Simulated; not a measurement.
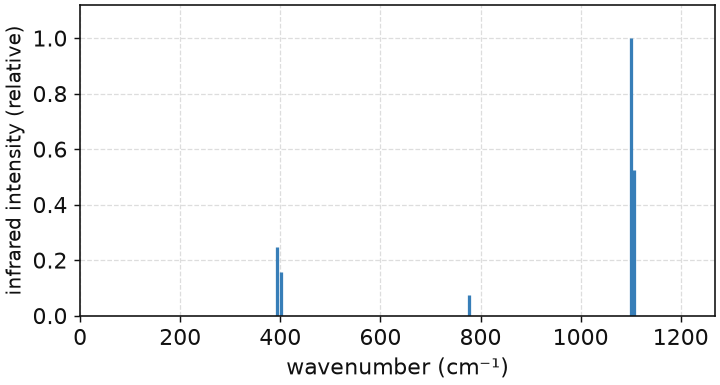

The plot gives the computed infrared spectrum of the zone-centre phonons for SiO₂, space group P6_422 (No. 181). The spectrum is scaled to its strongest line. These are zero-field (TO) frequencies; inactive modes don't show. Modes with imaginary frequency are left out of the spectrum.

The given structure:
```
Si O
1.0
     5.03870    0.00000    0.00000
    -2.51935    4.36364    0.00000
     0.00000    0.00000    5.52486
Si O
3 6
Direct
  0.00000 0.50000 0.33333
  0.50000 0.50000 0.66667
  0.50000 0.00000 0.00000
  0.58439 0.79220 0.83333
  0.79220 0.58439 0.50000
  0.79220 0.20780 0.16667
  0.41561 0.20780 0.83333
  0.20780 0.41561 0.50000
  0.20780 0.79220 0.16667
```

How it was computed, with an electronic-structure code: infrared-active and silent optical phonons at the zone centre of an insulator with atoms at rest in the given cell, intensity summed over the level, zero macroscopic field, imaginary frequencies are negative; PAW. Level: LDA, no spin polarisation.

- wave cutoff: 420 eV
- k mesh: 6×6×4
- occupations: fixed
- pressure: 0 GPa

### Which are the strongest infrared lines?

The strongest infrared line is at 1101.4 cm⁻¹, followed by 1106.4 (53 % of it), 393.3 (25 % of it) and 402.2 (16 % of it).

The computed values:

```csv
frequency (cm⁻¹),degeneracy,infrared ((D/Å)²/amu)
-72.1,1,0
66.5,2,0.033
233.4,2,0
345.1,1,0
379.7,2,0
392.5,1,0
393.3,2,22.7
402.2,1,14.6
422.8,1,0
672.0,2,0
771.3,1,0
777.9,2,6.77
1101.4,2,91.6
1106.4,1,48.1
1126.4,1,0
1199.5,2,0
```

Timing: the LDA phonon run behind this took 46 s on 4 threads of Intel Xeon Platinum 8375C (Ice Lake), with a peak memory of 1.5 GiB. Launch command: `dft run input.yaml --threads 4 --pin off --max-ram 12288MiB --backend cpu --events-out ev --progress --plain --runs-dir out`. The host was shared with other jobs. The program was a development build.
